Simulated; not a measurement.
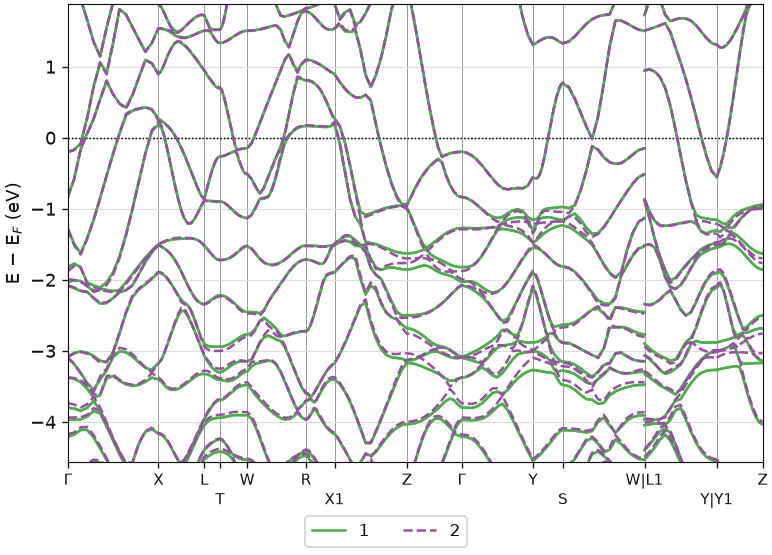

Band structures of NbPd₂, space group Immm, 3 atoms in the primitive cell (a = 4.87 Å, b = 4.87 Å, c = 4.87 Å, α = 146.15°, β = 132.21°, γ = 59.84°), by two methods on the same cell. Each is counted from its own Fermi level.

Q: Which curve is which? The methods: PBEsol, PBEsol+SOC.

A: 1 is PBEsol+SOC; 2 is PBEsol. PBEsol+SOC gives a metal and PBEsol gives a metal. Spin-orbit coupling splits levels that are degenerate without it.

Settings. PBEsol+SOC: built-in PAW, spin-orbit coupling, no magnetisation, 11×11×11 k mesh, 420 eV cutoff, Fermi-Dirac smearing of 0.05 eV. PBEsol: built-in PAW, no spin polarisation, no spin-orbit coupling, 11×11×11 k mesh, 420 eV cutoff, Fermi-Dirac smearing of 0.05 eV.

In reduced coordinates of the cell that was run, X is (−0.278, 0.278, 0.278), L is (−0.474, 0.474, 0.083), T is (−0.5, 0.5, 0), W is (−0.75, 0.25, 0.25), R is (−0.5, 0, 0.5), X1 is (−0.722, −0.278, 0.722), Z is (−0.5, −0.5, 0.5), Y is (−0.305, 0.305, −0.305), S is (−0.5, 0, 0), L1 is (−0.526, 0.526, −0.083) and Y1 is (−0.695, −0.305, 0.305). Bands are joined in order of energy. The cell is at −6 GPa in PBEsol+SOC and −6 GPa in PBEsol. The PAW data sets were made with another functional. The cell comes from a database of computed structures, and whether it is the stable form of this composition wasn't checked.

Wall times with 3 atoms in the input: PBEsol band structure, 16 s on 2 threads of Arm Neoverse V2; PBEsol band structure with spin-orbit coupling, 58 s on 2 threads of Intel Xeon Platinum 8375C (Ice Lake). Launch command: `dft run input.yaml --threads 2 --pin off --max-ram 5632MiB --backend cpu --events-out ev --progress --plain --runs-dir out`. This isn't a like-for-like benchmark. The hosts were shared with other jobs. The program was a development build.
